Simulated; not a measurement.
# Al18BiAs17 (charge −1): geometry relaxation (part 3 of 3)

Al18BiAs17 (defect cell, 36 atoms in the cell, total charge −1); DFT PBE, scalar-relativistic, plane waves, PAW, spin-polarised; cutoff 420 eV, 2×2×2 k-mesh, Gaussian smearing of 0.01 eV, collinear spins. The structure derives from a Materials Project entry. It belongs to a series of runs on one base structure; here: Bi on a As site (b), charge -1, atoms relaxed at the host's cell.

## File populations.tsv
```
# site	symbol	l	j	q_up	q_dn
# orbitals = lowdin
# n_electrons = 325.000000
# spilling = 0.003187
0	Al	0_3S	-	0.472870	0.458844
0	Al	1_3P	-	0.896833	0.877039
1	Al	0_3S	-	0.459977	0.448101
1	Al	1_3P	-	0.871403	0.851546
2	Al	0_3S	-	0.459997	0.448108
2	Al	1_3P	-	0.871517	0.851494
3	Al	0_3S	-	0.460060	0.448111
3	Al	1_3P	-	0.871485	0.851464
4	Al	0_3S	-	0.460000	0.448123
4	Al	1_3P	-	0.871465	0.851468
5	Al	0_3S	-	0.459951	0.448091
5	Al	1_3P	-	0.871428	0.851574
6	Al	0_3S	-	0.464715	0.450825
6	Al	1_3P	-	0.871822	0.852146
7	Al	0_3S	-	0.477324	0.460010
7	Al	1_3P	-	0.862320	0.841116
8	Al	0_3S	-	0.460072	0.448142
8	Al	1_3P	-	0.871434	0.851447
9	Al	0_3S	-	0.456500	0.455585
9	Al	1_3P	-	0.892553	0.884856
10	Al	0_3S	-	0.456600	0.455696
10	Al	1_3P	-	0.892447	0.884787
11	Al	0_3S	-	0.446769	0.445303
11	Al	1_3P	-	0.871543	0.865056
12	Al	0_3S	-	0.456645	0.455784
12	Al	1_3P	-	0.892385	0.884733
13	Al	0_3S	-	0.458239	0.456916
13	Al	1_3P	-	0.860158	0.852631
14	Al	0_3S	-	0.446757	0.445257
14	Al	1_3P	-	0.871624	0.864993
15	Al	0_3S	-	0.446773	0.445308
15	Al	1_3P	-	0.871573	0.865083
16	Al	0_3S	-	0.458239	0.456893
16	Al	1_3P	-	0.860143	0.852489
17	Al	0_3S	-	0.458226	0.456876
17	Al	1_3P	-	0.860221	0.852540
18	Bi	0_6S	-	0.780058	0.779870
18	Bi	1_6P	-	1.795623	1.795121
18	Bi	2_5D	-	4.992901	4.992868
19	As	0_4S	-	0.735745	0.735765
19	As	1_4P	-	1.948602	1.948511
19	As	2_3D	-	4.998205	4.998197
20	As	0_4S	-	0.735690	0.735727
20	As	1_4P	-	1.948641	1.948560
20	As	2_3D	-	4.998202	4.998195
21	As	0_4S	-	0.735713	0.735727
21	As	1_4P	-	1.948597	1.948532
21	As	2_3D	-	4.998205	4.998197
22	As	0_4S	-	0.735639	0.735685
22	As	1_4P	-	1.948682	1.948597
22	As	2_3D	-	4.998202	4.998194
23	As	0_4S	-	0.735744	0.735757
23	As	1_4P	-	1.948622	1.948533
23	As	2_3D	-	4.998204	4.998196
24	As	0_4S	-	0.745427	0.745743
24	As	1_4P	-	1.943124	1.943060
24	As	2_3D	-	4.998357	4.998347
25	As	0_4S	-	0.738462	0.738404
25	As	1_4P	-	1.943619	1.942833
25	As	2_3D	-	4.998326	4.998319
26	As	0_4S	-	0.735658	0.735673
26	As	1_4P	-	1.948649	1.948584
26	As	2_3D	-	4.998203	4.998195
27	As	0_4S	-	0.743342	0.735471
27	As	1_4P	-	1.944945	1.944832
27	As	2_3D	-	4.998217	4.998204
28	As	0_4S	-	0.743322	0.735472
28	As	1_4P	-	1.944959	1.944844
28	As	2_3D	-	4.998217	4.998203
29	As	0_4S	-	0.742502	0.735604
29	As	1_4P	-	1.946139	1.946006
29	As	2_3D	-	4.998242	4.998227
30	As	0_4S	-	0.743387	0.735441
30	As	1_4P	-	1.944918	1.944883
30	As	2_3D	-	4.998216	4.998202
31	As	0_4S	-	0.746392	0.739054
31	As	1_4P	-	1.941734	1.942205
31	As	2_3D	-	4.998327	4.998313
32	As	0_4S	-	0.742590	0.735627
32	As	1_4P	-	1.946108	1.945956
32	As	2_3D	-	4.998243	4.998227
33	As	0_4S	-	0.742497	0.735590
33	As	1_4P	-	1.946146	1.946014
33	As	2_3D	-	4.998242	4.998227
34	As	0_4S	-	0.746421	0.739025
34	As	1_4P	-	1.941729	1.942176
34	As	2_3D	-	4.998327	4.998313
35	As	0_4S	-	0.746437	0.739025
35	As	1_4P	-	1.941742	1.942185
35	As	2_3D	-	4.998327	4.998313
```

## Trajectory as extended XYZ (Å, eV, eV/Å), 3 of the 4 frames kept, from step=1 to step=4
```
36
Lattice="-6.0625 3.5002 -6.6412 6.0625 3.5002 -6.6412 0.0000 -7.0003 -6.6412" Properties=species:S:1:pos:R:3:forces:R:3 step=1 energy=-104633.44180
Al   -2.0249   -1.1705   -6.8281    0.0414   0.0567  -0.1087
Al   -4.0210    2.3342   -6.6248   -0.0148  -0.0230  -0.0962
Al    2.0148   -1.1804   -6.6252   -0.0117  -0.0025  -0.1010
Al    0.0127    2.3196  -13.2658   -0.0007   0.0229  -0.0762
Al   -0.0145    2.3340   -6.6248   -0.0211  -0.0091  -0.0999
Al    0.0113   -4.6499   -6.6252   -0.0061   0.0032  -0.1007
Al   -2.0177   -1.1656  -13.2810   -0.0111   0.0009  -0.1034
Al    4.0451    2.3342   -6.6404    0.0004  -0.0106  -0.0563
Al    2.0159   -1.1503  -13.2658   -0.0024   0.0074  -0.0964
Al    0.1714   -2.4161   -3.2568   -0.2619   0.0300   0.2270
Al   -2.0156    1.3304   -3.2311   -0.0238   0.2815   0.0982
Al   -2.0174    1.1830   -9.9916    0.0223  -0.0225   0.0188
Al    1.9138    1.0800   -9.8699   -0.3595   0.0075   0.0230
Al    2.0251    1.1686   -3.3090    0.0222   0.0305  -0.0226
Al   -4.0518   -2.3396   -9.9915    0.0326   0.0111   0.0116
Al    0.0160   -2.3396   -9.9916   -0.0275   0.0129   0.0186
Al    0.0020    4.6684   -9.9500   -0.0198  -0.0028  -0.0319
Al    4.0449   -2.3335   -9.9501   -0.0120  -0.0338  -0.0226
Bi    4.0279    2.3634  -10.7813    0.3323  -0.2670  -0.1483
As    2.0100   -1.1491  -17.4316    0.0044   0.0137   0.0540
As   -4.0169    2.3383  -10.7906    0.1321   0.0841  -0.0286
As   -0.0171    2.3381  -10.7903    0.1067  -0.0750   0.0953
As    0.0166   -4.6492  -10.7904    0.0206   0.0026   0.0414
As    0.0104    2.3148  -17.4319   -0.0052  -0.0397   0.0112
As   -2.0179   -1.1654  -10.7935   -0.0049   0.0000   0.0707
As   -2.0173   -1.1657  -17.4313   -0.0036   0.0044   0.0729
As    2.0167   -1.1855  -10.7903    0.0274  -0.0357   0.0315
As    0.0243    4.6558  -14.0529    0.0593  -0.0200  -0.0790
As    4.0449   -2.3083  -14.0525    0.0131   0.0378   0.0829
As   -2.0178    1.1967   -7.5208    0.0015  -0.0159   0.0353
As    2.0030    1.1558   -7.4113   -0.0043  -0.0244   0.1089
As   -4.0417   -2.3340  -14.1057    0.0133   0.0064   0.0272
As    1.9990    1.1533  -14.1619   -0.0383  -0.0286   0.0203
As    0.0280   -2.3464   -7.5206   -0.0038   0.0006   0.0554
As    0.0063   -2.3342  -14.1055   -0.0006   0.0066   0.0399
As   -2.0174    1.1715  -14.1055    0.0029  -0.0102   0.0276
36
Lattice="-6.0625 3.5002 -6.6412 6.0625 3.5002 -6.6412 0.0000 -7.0003 -6.6412" Properties=species:S:1:pos:R:3:forces:R:3 step=3 energy=-104633.47021
Al   -2.0178   -1.1654   -6.8531    0.0010   0.0003   0.0013
Al   -4.0159    2.3360   -6.6313   -0.0007   0.0027   0.0001
Al    2.0144   -1.1853   -6.6303    0.0029   0.0024  -0.0014
Al    0.0141    2.3154  -13.2716   -0.0019  -0.0007  -0.0019
Al   -0.0190    2.3366   -6.6299    0.0029   0.0010  -0.0027
Al    0.0158   -4.6466   -6.6306   -0.0004  -0.0028  -0.0021
Al   -2.0176   -1.1650  -13.2931    0.0019   0.0005  -0.0020
Al    4.0456    2.3343   -6.6419    0.0013   0.0010  -0.0025
Al    2.0127   -1.1469  -13.2708   -0.0012  -0.0009  -0.0039
Al    0.1517   -2.4166   -3.2209    0.0027  -0.0021   0.0039
Al   -2.0169    1.3362   -3.2193    0.0005   0.0041   0.0002
Al   -2.0156    1.1818   -9.9911    0.0006  -0.0018  -0.0017
Al    1.8810    1.0848   -9.8597   -0.0065  -0.0031  -0.0011
Al    2.0269    1.1700   -3.3159    0.0014  -0.0014  -0.0012
Al   -4.0487   -2.3385   -9.9915   -0.0005   0.0014  -0.0006
Al    0.0156   -2.3388   -9.9907   -0.0027   0.0036  -0.0032
Al    0.0025    4.6696   -9.9564    0.0015   0.0006   0.0008
Al    4.0451   -2.3341   -9.9565    0.0024  -0.0003  -0.0015
Bi    4.0474    2.3347  -10.7997   -0.0019   0.0015  -0.0002
As    2.0135   -1.1473  -17.4303   -0.0002  -0.0017   0.0007
As   -4.0148    2.3366  -10.7886   -0.0027  -0.0005  -0.0001
As   -0.0159    2.3363  -10.7885    0.0003  -0.0010   0.0012
As    0.0155   -4.6474  -10.7883   -0.0011  -0.0011   0.0013
As    0.0134    2.3152  -17.4301    0.0022   0.0010   0.0015
As   -2.0167   -1.1650  -10.7927    0.0012  -0.0005  -0.0015
As   -2.0163   -1.1652  -17.4270   -0.0013   0.0008   0.0002
As    2.0149   -1.1839  -10.7880    0.0007   0.0012   0.0018
As    0.0304    4.6534  -14.0384   -0.0049   0.0026   0.0009
As    4.0457   -2.3021  -14.0369    0.0003  -0.0034  -0.0006
As   -2.0166    1.1998   -7.5219   -0.0006  -0.0023   0.0039
As    1.9985    1.1536   -7.3949    0.0031   0.0007  -0.0013
As   -4.0407   -2.3331  -14.1090    0.0003  -0.0013   0.0018
As    1.9975    1.1522  -14.1633    0.0009   0.0006   0.0046
As    0.0310   -2.3472   -7.5218   -0.0021   0.0002   0.0057
As    0.0068   -2.3330  -14.1080   -0.0002   0.0000  -0.0009
As   -2.0168    1.1720  -14.1084    0.0005  -0.0008   0.0008
36
Lattice="-6.0625 3.5002 -6.6412 6.0625 3.5002 -6.6412 0.0000 -7.0003 -6.6412" Properties=species:S:1:pos:R:3:forces:R:3 step=4 energy=-104633.47021
Al   -2.0178   -1.1654   -6.8531    0.0014   0.0005   0.0013
Al   -4.0159    2.3360   -6.6313   -0.0004   0.0029   0.0001
Al    2.0144   -1.1853   -6.6303    0.0033   0.0025  -0.0014
Al    0.0141    2.3154  -13.2716   -0.0016  -0.0005  -0.0021
Al   -0.0190    2.3366   -6.6299    0.0033   0.0011  -0.0028
Al    0.0158   -4.6466   -6.6306    0.0000  -0.0026  -0.0020
Al   -2.0176   -1.1650  -13.2931    0.0021   0.0007  -0.0021
Al    4.0456    2.3343   -6.6419    0.0017   0.0012  -0.0025
Al    2.0127   -1.1469  -13.2708   -0.0009  -0.0007  -0.0040
Al    0.1517   -2.4166   -3.2209    0.0026  -0.0022   0.0040
Al   -2.0169    1.3362   -3.2193    0.0003   0.0040   0.0002
Al   -2.0156    1.1818   -9.9911    0.0005  -0.0018  -0.0017
Al    1.8810    1.0848   -9.8597   -0.0066  -0.0029  -0.0011
Al    2.0269    1.1700   -3.3159    0.0015  -0.0016  -0.0011
Al   -4.0487   -2.3385   -9.9915   -0.0005   0.0014  -0.0007
Al    0.0156   -2.3388   -9.9907   -0.0028   0.0036  -0.0031
Al    0.0025    4.6696   -9.9564    0.0014   0.0006   0.0007
Al    4.0451   -2.3341   -9.9565    0.0025  -0.0004  -0.0015
Bi    4.0474    2.3347  -10.7997   -0.0021   0.0017  -0.0002
As    2.0135   -1.1473  -17.4303   -0.0002  -0.0019   0.0007
As   -4.0148    2.3366  -10.7886   -0.0025  -0.0003  -0.0001
As   -0.0159    2.3363  -10.7885    0.0006  -0.0009   0.0013
As    0.0155   -4.6474  -10.7883   -0.0010  -0.0012   0.0011
As    0.0134    2.3152  -17.4301    0.0021   0.0009   0.0015
As   -2.0167   -1.1650  -10.7927    0.0012  -0.0005  -0.0016
As   -2.0163   -1.1652  -17.4270   -0.0011   0.0007   0.0002
As    2.0149   -1.1839  -10.7880    0.0008   0.0012   0.0017
As    0.0304    4.6534  -14.0384   -0.0052   0.0023   0.0010
As    4.0457   -2.3021  -14.0369   -0.0002  -0.0037  -0.0008
As   -2.0166    1.1998   -7.5219   -0.0009  -0.0024   0.0040
As    1.9985    1.1536   -7.3949    0.0028   0.0007  -0.0014
As   -4.0407   -2.3331  -14.1090    0.0002  -0.0015   0.0019
As    1.9975    1.1522  -14.1633    0.0005   0.0004   0.0047
As    0.0310   -2.3472   -7.5218   -0.0024  -0.0001   0.0057
As    0.0068   -2.3330  -14.1080   -0.0005  -0.0002  -0.0010
As   -2.0168    1.1720  -14.1084    0.0004  -0.0011   0.0009
```

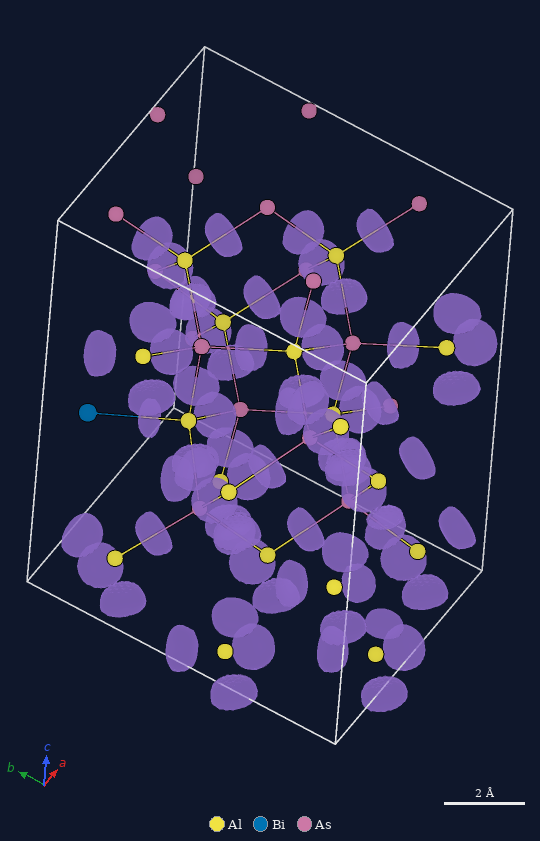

Isosurface of the ELF at 0.8 (purple), seen at an oblique angle. Core shells and regions of very low density are left out. Sticks mark near contacts. The outline is the calculation cell. Values along the shortest contacts: Al–Bi (2.67 Å): the ELF is about 0.75 at the midpoint; no localised pair between them. The fields are those of the smooth PAW valence density.

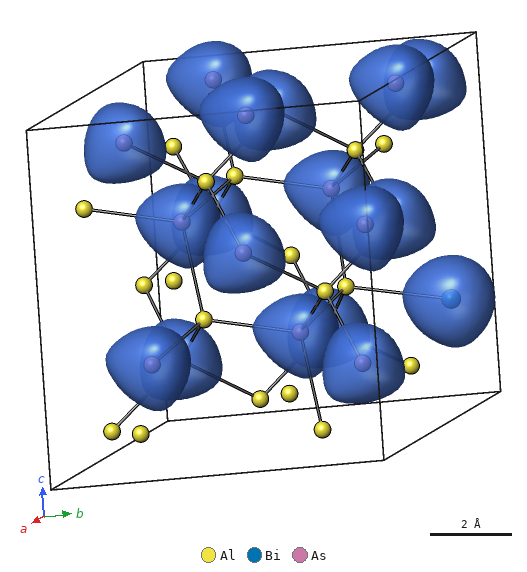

Isosurface of the valence pseudo-density at 0.5 e/Å³ (blue), seen slightly off an axis. Sticks mark near contacts. The outline is the calculation cell. At this value the density breaks into separate islands; it holds about 65 % of the electrons treated as valence (semicore included). It is pinched off along the Al–As (2.44 Å), Al–Bi (2.67 Å) and Al–As (2.48 Å) contacts. On the grid the lowest density along these lines, outside the cores, is 0.37 e/Å³ (Al–As, 2.44 Å), 0.32 e/Å³ (Al–Bi, 2.67 Å) and 0.34 e/Å³ (Al–As, 2.48 Å).

This output came from the following input.

## Input
```yaml
crystal:
  lattice:
    - [-6.0624807896, 3.5001749158, -6.6411715163]
    - [6.0624807896, 3.5001749158, -6.6411715163]
    - [0.0, -7.0003498317, -6.6411715163]
  atoms:
    - { symbol: Al, position: [0.4539857319, 0.1199764826, 0.4541852519], spin: 0.2 }
    - { symbol: Al, position: [0.7752832247, 0.1120269991, 0.1102178017] }
    - { symbol: Al, position: [0.1101528873, 0.4424950965, 0.4449435661] }
    - { symbol: Al, position: [0.7752407191, 0.7773360973, 0.4449309087] }
    - { symbol: Al, position: [0.4448441611, 0.4424542932, 0.110236534] }
    - { symbol: Al, position: [0.1101824418, 0.1120468515, 0.775358463] }
    - { symbol: Al, position: [0.7775051413, 0.4446871558, 0.7776024548] }
    - { symbol: Al, position: [0.1108223629, 0.7780597248, 0.1109944175] }
    - { symbol: Al, position: [0.4448053519, 0.7773209103, 0.7753897466] }
    - { symbol: Al, position: [0.0342826697, 0.0625544323, 0.3935556842], spin: 0.2 }
    - { symbol: Al, position: [0.3917598387, 0.0592809386, 0.0354776124], spin: 0.2 }
    - { symbol: Al, position: [0.7242092564, 0.3914450915, 0.3888327858] }
    - { symbol: Al, position: [0.3889730137, 0.7046524809, 0.3925375955], spin: 0.2 }
    - { symbol: Al, position: [0.054709028, 0.3887542289, 0.0547945425] }
    - { symbol: Al, position: [0.7242601838, 0.0559228354, 0.7243008102] }
    - { symbol: Al, position: [0.3887748606, 0.3914100544, 0.7243019623] }
    - { symbol: Al, position: [0.7215367865, 0.7218662548, 0.0548203868] }
    - { symbol: Al, position: [0.0547013177, 0.7219021187, 0.7216434412] }
    - { symbol: Bi, position: [0.3214728706, 0.9858666324, 0.3160643908], spin: 0.2 }
    - { symbol: As, position: [0.6544433716, 0.9859835358, 0.9843555217] }
    - { symbol: As, position: [0.9842396373, 0.3216516239, 0.3189136264] }
    - { symbol: As, position: [0.6543320863, 0.651505047, 0.3189209648] }
    - { symbol: As, position: [0.3188397536, 0.3215834341, 0.9843540163] }
    - { symbol: As, position: [0.9843064281, 0.9860213145, 0.6544909793] }
    - { symbol: As, position: [0.6526776234, 0.3198266439, 0.6527325752] }
    - { symbol: As, position: [0.9857806763, 0.6530262088, 0.9859223869] }
    - { symbol: As, position: [0.3188157394, 0.6514617936, 0.6544847025] }
    - { symbol: As, position: [0.9250270285, 0.9290389211, 0.2619584885] }
    - { symbol: As, position: [0.2618055833, 0.9290084032, 0.9251547781] }
    - { symbol: As, position: [0.6008847985, 0.2680517047, 0.2635163564] }
    - { symbol: As, position: [0.2618263921, 0.5922189213, 0.2619118785] }
    - { symbol: As, position: [0.9301938731, 0.2635172008, 0.930260927] }
    - { symbol: As, position: [0.6008663585, 0.9305941535, 0.6009835075] }
    - { symbol: As, position: [0.2634403898, 0.2680518658, 0.600929306] }
    - { symbol: As, position: [0.5963154417, 0.5973506449, 0.9302746455] }
    - { symbol: As, position: [0.9301500414, 0.5973792851, 0.5964228675] }
  host:
    lattice:
      - [4.0416538597, 0.0, 0.0]
      - [-2.0208269299, 3.5001749158, 0.0]
      - [0.0, 0.0, 6.6411715163]
    atoms:
      - { symbol: Al, position: [0.3333333333, 0.6666666667, 0.0006951204] }
      - { symbol: Al, position: [0.6666666667, 0.3333333333, 0.5006951204] }
      - { symbol: As, position: [0.3333333333, 0.6666666667, 0.3753048796] }
      - { symbol: As, position: [0.6666666667, 0.3333333333, 0.8753048796] }
total_charge: -1
basis:
  ecutwfc: 420
  xc_grid: 2
kpoints:
  mp_grid: { grid: [2, 2, 2], shift: [0.5, 0.5, 0.5] }
hamiltonian:
  xc: pbe
scf:
  occupations: { method: gaussian, width: 0.01 }
output:
  forces: true
  stress: false
  eigenvalues: true
  populations: true
  charged_corrections:
    defect_position: [0.31934282, 0.98600948, 0.31934282]
    epsilon: [[11.246, 0.0, 0.0], [0.0, 11.246, 0.0], [0.0, 0.0, 12.0316]]
  write_density: true
  write_potential: true
  elf: true
  volumetric_format: npy
magnetization:
  spin_polarized: true
relax:
  adjacent_minimum: "off"
  f_tol: 0.025
  max_steps: 45
```

Launched with:
```bash
dft run input.yaml --threads 4 --pin off --max-ram 10240MiB --backend cpu --events-out ev --progress --plain --runs-dir out
```

## Key numbers

- outcome: converged
- electrons treated: 325
- free energy: −104633.4702 eV
- Fermi energy: 8.128 eV
- gap on the k-point mesh: none (metallic)
- net moment of the cell: 0.50 μB
- integrated absolute moment: 0.52 μB
- final volume: 845.54 Å³
- largest force (length of the vector) at the end: 0.007 eV/Å
- hardware: 4 threads of Arm Neoverse V1, 24 GiB of memory available, shared host
- wall time: 6.7 min (CPU time 26 min)
- peak memory: 3.6 GiB

The cell is charged and computed with a neutralising background, so its energy and pressure depend on the cell and aren't those of a real crystal. Spin–orbit coupling is left out, which matters for Bi.
